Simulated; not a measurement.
System: MgAu3.

```cif
data_structure
_symmetry_space_group_name_H-M 'P 1'
_symmetry_Int_Tables_number 1
_cell_length_a 4.0934
_cell_length_b 4.0934
_cell_length_c 4.0934
_cell_angle_alpha 90.000
_cell_angle_beta 90.000
_cell_angle_gamma 90.000
_cell_volume 68.59
loop_
_atom_site_label
_atom_site_type_symbol
_atom_site_fract_x
_atom_site_fract_y
_atom_site_fract_z
_atom_site_occupancy
Mg1 Mg 0.00000 0.00000 0.00000 1
Au1 Au 0.50000 0.50000 0.00000 1
Au2 Au 0.50000 0.00000 0.50000 1
Au3 Au 0.00000 0.50000 0.50000 1
```

Space group Pm-3m; a structure from a database of computed crystals, not necessarily the ambient phase; changed on purpose from its base cell (strained, and its atoms moved where the space group lets them); computed without spin polarisation.

Theory: DFT PBEsol, scalar-relativistic, plane waves, PAW.

Predict the valence pseudo-density and electron localisation function between the atoms.

Mg–Au (2.89 Å): ρ at the midpoint is about 0.2 e/Å³, with its minimum of 0.13 e/Å³ about 1.1 Å from Mg; the ELF is about 0.30 at the midpoint.

Does the calculation make it a metal, or give it a gap?

It is gapless in this calculation (a metal or semimetal).

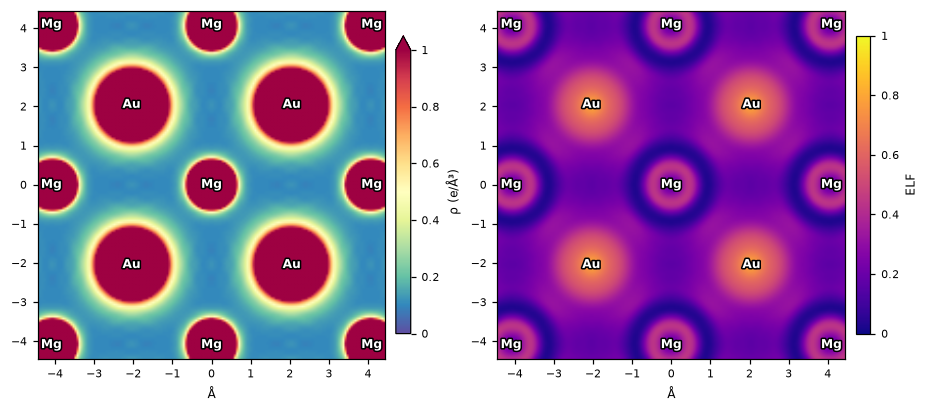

Computed valence pseudo-density and electron localisation function on the (001) plane of the conventional cell, in this order. 

Timing: the PBEsol single point behind this (4 atoms in its input) took 18 s of wall time on one thread (processor not recorded). The command was `dft run input.yaml --threads 1 --pin off --max-ram 1331MiB --backend cpu --events-out ev --progress --plain --runs-dir out`. The program was a development build.
